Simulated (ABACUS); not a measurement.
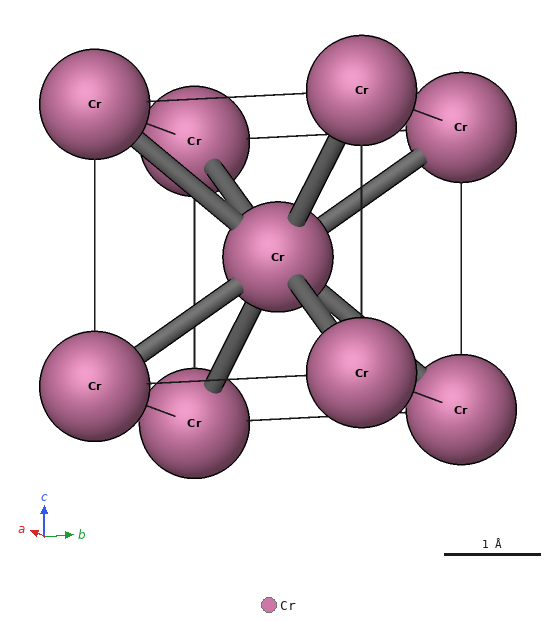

*The input geometry (ball-and-stick view of the cell 2 times as large as that of the calculation, set on its symmetry axes, seen at an oblique angle).*

Near neighbours in the crystal (not all of them lie inside the picture): Cr has 8 Cr at 2.57 Å.

## Electronic-structure run of Cr (part 1 of 2)

Cr (Im-3m, 1 atom in the cell), computed with Kohn-Sham DFT of a periodic cell, TPSS, SG15 ONCV 1.2 PBE, spin-polarised (ABACUS 3.10.1).

The structure derives from a Materials Project entry.

Input
```python
"""ABACUS run from a structure file: ASE reads it, the script writes STRU, KPT and INPUT."""
import re
import subprocess
import spglib
from ase import Atoms
from ase.io import read
from ase.units import Bohr

atoms = read("Cr.cif")
cell, frac, numbers = spglib.standardize_cell((atoms.cell[:], atoms.get_scaled_positions(), atoms.numbers), to_primitive=True, symprec=1e-4)
atoms = Atoms(numbers=numbers, cell=cell, scaled_positions=frac, pbc=True)  # the primitive cell
atoms = atoms[(-atoms.numbers).argsort(kind="stable")]  # ABACUS lists atoms element by element
pseudo = {'Cr': 'Cr_ONCV_PBE-1.2.upf'}
orbital = {}
magmoms = [3.0]
kmesh = [8, 8, 8]
params = {
    'suffix': 'Cr',
    'calculation': 'scf',
    'basis_type': 'pw',
    'pseudo_dir': './',
    'symmetry': 1,
    'dft_functional': 'MGGA_X_TPSS+MGGA_C_TPSS',
    'ecutwfc': 110,
    'pseudo_rcut': 10,
    'nspin': 2,
    'nbands': 19,
    'ks_solver': 'dav',
    'smearing_method': 'fd',
    'smearing_sigma': 0.00367493,
    'scf_thr': 1e-08,
    'scf_nmax': 100,
    'mixing_type': 'broyden',
    'mixing_beta': 0.4,
    'cal_force': 1,
    'cal_stress': 1,
    'mixing_tau': 1,
    'out_chg': 1,
    'out_pot': 2,
    'out_elf': 1,
}

symbols = atoms.get_chemical_symbols()
elements = list(dict.fromkeys(symbols))
lines = ["ATOMIC_SPECIES"] + [f"{e} {atoms.get_masses()[symbols.index(e)]:.4f} {pseudo[e]}" for e in elements]
if orbital:
    lines += ["", "NUMERICAL_ORBITAL"] + [orbital[e] for e in elements]
lines += ["", "LATTICE_CONSTANT", f"{1 / Bohr:.10f}", "", "LATTICE_VECTORS"]
lines += [" ".join(f"{x:.10f}" for x in v) for v in atoms.cell]
lines += ["", "ATOMIC_POSITIONS", "Direct"]
for e in elements:
    lines += ["", e, "0.0", str(symbols.count(e))]
    for i, p in enumerate(atoms.get_scaled_positions(wrap=False)):
        if symbols[i] == e:
            mag = "" if magmoms is None else " mag " + " ".join(str(x) for x in (magmoms[i] if isinstance(magmoms[i], list) else [magmoms[i]]))
            lines.append(" ".join(f"{x:.10f}" for x in p) + " 1 1 1" + mag)
open("STRU", "w").write("\n".join(lines) + "\n")
open("KPT", "w").write("K_POINTS\n0\nGamma\n%d %d %d 0 0 0\n" % tuple(kmesh))
open("INPUT", "w").write("INPUT_PARAMETERS\n" + "".join(f"{k:<20s}{v}\n" for k, v in params.items()))

done = subprocess.run(['mpirun', '-np', '4', 'abacus'])
if done.returncode:
    raise SystemExit(done.returncode)
log = open("OUT.Cr/running_scf.log").read()
print("final energy (eV):", re.findall(r"FINAL_ETOT_IS (\S+)", log))
```

File Cr.cif
```
data_Cr
_cell_length_a 2.96889936
_cell_length_b 2.96889936
_cell_length_c 2.96889936
_cell_angle_alpha 90.00000000
_cell_angle_beta 90.00000000
_cell_angle_gamma 90.00000000
_space_group_name_H-M_alt 'Im-3m'
_space_group_name_Hall '-I 4 2 3'
_space_group_IT_number 229
loop_
_space_group_symop_operation_xyz
'x,y,z'
'-x,-y,-z'
'-y,x,z'
'y,-x,-z'
'-x,-y,z'
'x,y,-z'
'y,-x,z'
'-y,x,-z'
'x,-y,-z'
'-x,y,z'
'-y,-x,-z'
'y,x,z'
'-x,y,-z'
'x,-y,z'
'y,x,-z'
'-y,-x,z'
'z,x,y'
'-z,-x,-y'
'z,-y,x'
'-z,y,-x'
'z,-x,-y'
'-z,x,y'
'z,y,-x'
'-z,-y,x'
'-z,x,-y'
'z,-x,y'
'-z,-y,-x'
'z,y,x'
'-z,-x,y'
'z,x,-y'
'-z,y,x'
'z,-y,-x'
'y,z,x'
'-y,-z,-x'
'x,z,-y'
'-x,-z,y'
'-y,z,-x'
'y,-z,x'
'-x,z,y'
'x,-z,-y'
'-y,-z,x'
'y,z,-x'
'-x,-z,-y'
'x,z,y'
'y,-z,-x'
'-y,z,x'
'x,-z,y'
'-x,z,-y'
'x+1/2,y+1/2,z+1/2'
'-x+1/2,-y+1/2,-z+1/2'
'-y+1/2,x+1/2,z+1/2'
'y+1/2,-x+1/2,-z+1/2'
'-x+1/2,-y+1/2,z+1/2'
'x+1/2,y+1/2,-z+1/2'
'y+1/2,-x+1/2,z+1/2'
'-y+1/2,x+1/2,-z+1/2'
'x+1/2,-y+1/2,-z+1/2'
'-x+1/2,y+1/2,z+1/2'
'-y+1/2,-x+1/2,-z+1/2'
'y+1/2,x+1/2,z+1/2'
'-x+1/2,y+1/2,-z+1/2'
'x+1/2,-y+1/2,z+1/2'
'y+1/2,x+1/2,-z+1/2'
'-y+1/2,-x+1/2,z+1/2'
'z+1/2,x+1/2,y+1/2'
'-z+1/2,-x+1/2,-y+1/2'
'z+1/2,-y+1/2,x+1/2'
'-z+1/2,y+1/2,-x+1/2'
'z+1/2,-x+1/2,-y+1/2'
'-z+1/2,x+1/2,y+1/2'
'z+1/2,y+1/2,-x+1/2'
'-z+1/2,-y+1/2,x+1/2'
'-z+1/2,x+1/2,-y+1/2'
'z+1/2,-x+1/2,y+1/2'
'-z+1/2,-y+1/2,-x+1/2'
'z+1/2,y+1/2,x+1/2'
'-z+1/2,-x+1/2,y+1/2'
'z+1/2,x+1/2,-y+1/2'
'-z+1/2,y+1/2,x+1/2'
'z+1/2,-y+1/2,-x+1/2'
'y+1/2,z+1/2,x+1/2'
'-y+1/2,-z+1/2,-x+1/2'
'x+1/2,z+1/2,-y+1/2'
'-x+1/2,-z+1/2,y+1/2'
'-y+1/2,z+1/2,-x+1/2'
'y+1/2,-z+1/2,x+1/2'
'-x+1/2,z+1/2,y+1/2'
'x+1/2,-z+1/2,-y+1/2'
'-y+1/2,-z+1/2,x+1/2'
'y+1/2,z+1/2,-x+1/2'
'-x+1/2,-z+1/2,-y+1/2'
'x+1/2,z+1/2,y+1/2'
'y+1/2,-z+1/2,-x+1/2'
'-y+1/2,z+1/2,x+1/2'
'x+1/2,-z+1/2,y+1/2'
'-x+1/2,z+1/2,-y+1/2'
loop_
_atom_site_label
_atom_site_type_symbol
_atom_site_symmetry_multiplicity
_atom_site_Wyckoff_symbol
_atom_site_fract_x
_atom_site_fract_y
_atom_site_fract_z
_atom_site_occupancy
Cr1 Cr 2 a 0.0000000000 0.0000000000 0.0000000000 1
```

File INPUT
```
INPUT_PARAMETERS
suffix              Cr
calculation         scf
basis_type          pw
pseudo_dir          ./
symmetry            1
dft_functional      MGGA_X_TPSS+MGGA_C_TPSS
ecutwfc             110
pseudo_rcut         10
nspin               2
nbands              19
ks_solver           dav
smearing_method     fd
smearing_sigma      0.00367493
scf_thr             1e-08
scf_nmax            100
mixing_type         broyden
mixing_beta         0.4
cal_force           1
cal_stress          1
mixing_tau          1
out_chg             1
out_pot             2
out_elf             1
```

File STRU
```
ATOMIC_SPECIES
Cr 51.9961 Cr_ONCV_PBE-1.2.upf

LATTICE_CONSTANT
1.8897261258

LATTICE_VECTORS
-1.4844496800 1.4844496800 1.4844496800
1.4844496800 -1.4844496800 1.4844496800
1.4844496800 1.4844496800 -1.4844496800

ATOMIC_POSITIONS
Direct

Cr
0.0
1
-0.0000000000 0.0000000000 0.0000000000 1 1 1 mag 3.0
```

File KPT
```
K_POINTS
0
Gamma
8 8 8 0 0 0
```

Hardware: 4 threads of Intel Xeon (Sapphire Rapids), 16 GiB of memory available, shared host.

Launch command:
```bash
OMP_NUM_THREADS=1 python run_abacus.py > log
```

Log
```
ABACUS v3.10.1

               Atomic-orbital Based Ab-initio Computation at UStc

 ------------------------------------------------------------------------------------

 READING GENERAL INFORMATION
                           global_out_dir = OUT.Cr/
                           global_in_card = INPUT
                               pseudo_dir = ./
                              orbital_dir =
                                    DSIZE = 4
                                    GSIZE = 1

 READING UNITCELL INFORMATION
                                    ntype = 1
                  lattice constant (Bohr) = 1.88973
              lattice constant (Angstrom) = 1

 READING ATOM TYPE 1
                               atom label = Cr
                      L=0, number of zeta = 1
                      L=1, number of zeta = 1
                      L=2, number of zeta = 1
             number of atom for this type = 1
               magnetization of element 1 = 3

                        TOTAL ATOM NUMBER = 1
DIRECT COORDINATES
    atom                   x                   y                   z     mag                  vx                  vy                  vz
taud_Cr1            0.0000000000        0.0000000000        0.0000000000  3.0000        0.0000000000        0.0000000000        0.0000000000

                          Volume (Bohr^3) = 88.2984
                             Volume (A^3) = 13.0845

 Lattice vectors: (Cartesian coordinate: in unit of a_0)
             -1.48445            +1.48445            +1.48445
             +1.48445            -1.48445            +1.48445
             +1.48445            +1.48445            -1.48445
 Reciprocal vectors: (Cartesian coordinate: in unit of 2 pi/a_0)
                   +0           +0.336825           +0.336825
            +0.336825                  +0           +0.336825
            +0.336825           +0.336825                  +0
 The esolver type has been set to : ksdft_pw

                PAO radial cut off (Bohr) = 10

 Read in pseudopotential file is Cr_ONCV_PBE-1.2.upf
                     pseudopotential type = NC
          exchange-correlation functional = PBE
                 nonlocal core correction = 0
                        valence electrons = 14
                                     lmax = 2
                           number of zeta = 0
                     number of projectors = 6
                           L of projector = 0
                           L of projector = 0
                           L of projector = 1
                           L of projector = 1
                           L of projector = 2
                           L of projector = 2
 XC functional updated to : MGGA_X_TPSS+MGGA_C_TPSS
          exchange-correlation functional = MGGA_X_TPSS+MGGA_C_TPSS
     initial pseudo atomic orbital number = 0
 The readin total magnetization is 3

 SETUP THE ELECTRONS NUMBER
            electron number of element Cr = 14
      total electron number of element Cr = 14
            AUTOSET number of electrons:  = 14
                           occupied bands = 7
                                   NBANDS = 19
                                   NLOCAL = 9

%%%%%%%%%%%%%%%%%%%%%%%%%%%%%%%%%%%%%%%%%%%%%%%%%%%%%%%%%%%%%%%%%%%%%%%%%%%%%%%%%%%%%%%%%%%%%%%%%%%%%%%%%%
 Warning: the number of valence electrons in pseudopotential > 6 for Cr: [Ar] 3d5 4s1
 Pseudopotentials with additional electrons can yield (more) accurate outcomes, but may be less efficient.
 If you're confident that your chosen pseudopotential is appropriate, you can safely ignore this warning.
%%%%%%%%%%%%%%%%%%%%%%%%%%%%%%%%%%%%%%%%%%%%%%%%%%%%%%%%%%%%%%%%%%%%%%%%%%%%%%%%%%%%%%%%%%%%%%%%%%%%%%%%%%

 SETUP THE PLANE WAVE BASIS
 energy cutoff for charge/potential (unit:Ry) = 440
            fft grid for charge/potential = [ 36, 36, 36 ]
                        fft grid division = [ 1, 1, 1 ]
        big fft grid for charge/potential = [ 36, 36, 36 ]
                                     nbxx = 11664
                                     nrxx = 11664

 SETUP PLANE WAVES FOR CHARGE/POTENTIAL
                    number of plane waves = 13811
                         number of sticks = 781

 PARALLEL PW FOR CHARGE/POTENTIAL
     PROC   COLUMNS(POT)             PW
        1            196           3454
        2            195           3452
        3            195           3453
        4            195           3452
 --------------- sum -------------------
        4            781          13811
                            number of |g| = 157
                                  max |g| = 39.7079
                                  min |g| = 0.226902

----------- Double Check Mixing Parameters Begin ------------
mixing_type: broyden
mixing_beta: 0.4
mixing_gg0: 1
mixing_gg0_min: 0.1
mixing_beta_mag: 1.6
mixing_gg0_mag: 0
mixing_ndim: 8
----------- Double Check Mixing Parameters End ------------

 LATTICE VECTORS: (CARTESIAN COORDINATE: IN UNIT OF A0)
             -1.48445            +1.48445            +1.48445
             +1.48445            -1.48445            +1.48445
             +1.48445            +1.48445            -1.48445
                       right hand lattice = 1
                                   NORM_A = 2.57114
                                   NORM_B = 2.57114
                                   NORM_C = 2.57114
                           ALPHA (DEGREE) = 109.471
                           BETA  (DEGREE) = 109.471
                           GAMMA (DEGREE) = 109.471

 The lattice vectors have been changed (STRU_SIMPLE.cif)

(for optimal symmetric configuration:)
                             BRAVAIS TYPE = 2
                     BRAVAIS LATTICE NAME = 02. Cubic I (body-centered)
                                    ibrav = 2
                                    IBRAV = 2
                                  BRAVAIS = BODY CENTERED CUBIC
                       LATTICE CONSTANT A = 2.9689
Original cell was already a primitive cell.
                        ROTATION MATRICES = 48
              PURE POINT GROUP OPERATIONS = 48
                   SPACE GROUP OPERATIONS = 48
                              POINT GROUP = O_h
               POINT GROUP IN SPACE GROUP = O_h

 SETUP K-POINTS
                                    nspin = 2
                   Input type of k points = Monkhorst-Pack(Gamma)
                                   nkstot = 512
                       right hand lattice = 1
(for reciprocal lattice: )
                             BRAVAIS TYPE = 3
                     BRAVAIS LATTICE NAME = 03. Cubic F (face-centered)
                                    ibrav = 3
                       right hand lattice = 1
(for k-lattice: )
                             BRAVAIS TYPE = 3
                     BRAVAIS LATTICE NAME = 03. Cubic F (face-centered)
                                    ibrav = 3
                       right hand lattice = 1
                        ROTATION MATRICES = 48
                               nkstot_ibz = 29
K-POINTS REDUCTION ACCORDING TO SYMMETRY
     IBZ    DIRECT_X    DIRECT_Y    DIRECT_Z  WEIGHT  ibz2bz
       1  0.00000000  0.00000000  0.00000000  0.0020       0
       2 -0.12500000  0.12500000  0.00000000  0.0234       1
       3 -0.25000000  0.25000000  0.00000000  0.0234       2
       4 -0.37500000  0.37500000  0.00000000  0.0234       3
       5  0.50000000  0.50000000  0.00000000  0.0117       4
       6 -0.25000000  0.12500000  0.12500000  0.0469       9
       7 -0.12500000  0.37500000 -0.25000000  0.0938      10
       8  0.50000000  0.37500000  0.12500000  0.0938      11
       9  0.50000000  0.25000000  0.25000000  0.0469      18
      10  0.37500000  0.37500000  0.25000000  0.0469      19
      11 -0.12500000  0.37500000 -0.12500000  0.0156      73
      12  0.50000000  0.25000000  0.12500000  0.0469      74
      13  0.37500000  0.37500000  0.12500000  0.0234      75
      14 -0.12500000  0.12500000  0.12500000  0.0117      79
      15  0.37500000  0.25000000  0.25000000  0.0469      82
      16 -0.25000000  0.12500000  0.25000000  0.0469      86
      17 -0.37500000  0.37500000  0.12500000  0.0469      93
      18 -0.37500000  0.25000000  0.25000000  0.0469      94
      19  0.50000000  0.50000000  0.12500000  0.0234     100
      20  0.50000000  0.37500000  0.25000000  0.0938     101
      21  0.37500000  0.37500000  0.37500000  0.0156     109
      22  0.25000000  0.25000000  0.25000000  0.0039     146
      23  0.25000000  0.25000000 -0.25000000  0.0117     150
      24 -0.37500000  0.37500000  0.25000000  0.0469     157
      25  0.50000000  0.50000000  0.25000000  0.0234     164
      26  0.50000000  0.37500000  0.37500000  0.0469     165
      27 -0.37500000  0.37500000  0.37500000  0.0117     221
      28  0.50000000  0.50000000  0.37500000  0.0234     228
      29  0.50000000  0.50000000  0.50000000  0.0020     292

                               nkstot now = 29
[... K-POINTS DIRECT COORDINATES: 29 rows ...]

           k-point number in this process = 29
       minimum distributed K point number = 29
[... stars of the k points ...]
                             nks(nspin=2) = 58
                          nkstot(nspin=2) = 58

[... K-POINTS CARTESIAN COORDINATES: 58 rows ...]

[... K-POINTS DIRECT COORDINATES: 58 rows ...]

 SETUP PLANE WAVES FOR WAVE FUNCTIONS
     energy cutoff for wavefunc (unit:Ry) = 110
              fft grid for wave functions = [ 36, 36, 36 ]
                    number of plane waves = 2899
                         number of sticks = 277
```
